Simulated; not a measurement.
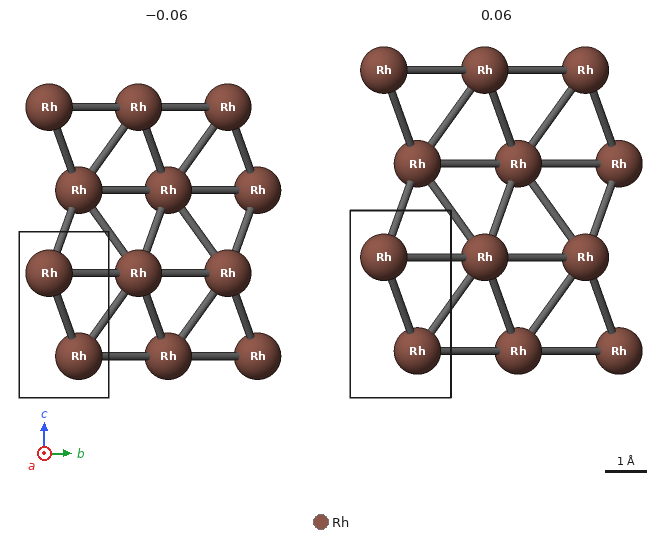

Crystalline Rh (set up in P6_3/mmc), under equal strain along all axes (cell held, atoms fixed by symmetry), with energies (extrapolated to zero smearing) counted from the relaxed crystal, which is the row at zero. The picture shows the first and the last member. A ball-and-stick model of the cell of the calculation, repeated 1 × 3 × 2 with one cell outlined, seen along the a axis.

Computed with an electronic-structure code: DFT PBE, scalar-relativistic, plane waves, PAW. Settings: plane-wave cutoff 420 eV; k-point mesh 18 × 18 × 10; occupations gaussian; smearing width 0.1 eV; no spin polarisation.

```tsv
strain	energy (meV/atom)	a (Å)	c (Å)
−0.06	469.13	2.561	4.122
−0.04	190.83	2.616	4.209
−0.02	43.57	2.670	4.297
0.0	0.00	2.725	4.385
0.02	?	?	?
0.04	137.81	2.834	4.560
0.06	285.53	2.888	4.648
```

**One row is withheld. What does the calculation give there?**

A parabola through three neighbouring rows (0.0, 0.04, 0.06) gives, with Lagrange weights, (0.3333)(0.00) + (1.0000)(137.81) + (−0.3333)(285.53) = 42.64 meV/atom. The calculation gives 37.58 meV/atom (a = 2.779 Å, c = 4.473 Å). The estimate is 5.06 meV/atom too high. From the first member to the last: Rh–Rh 2.561 → 2.888 Å, Rh–Rh 2.537 → 2.860 Å.

The whole series:

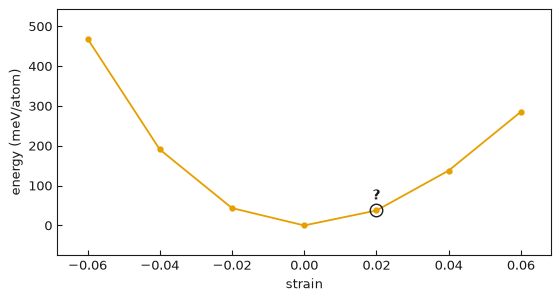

Time and hardware: 7 of the runs behind this (PBE single point; inputs of 2 atoms) took 7.8 to 11 s of wall time each (median 8.7 s), on one thread (processor not recorded). The program was a development build.
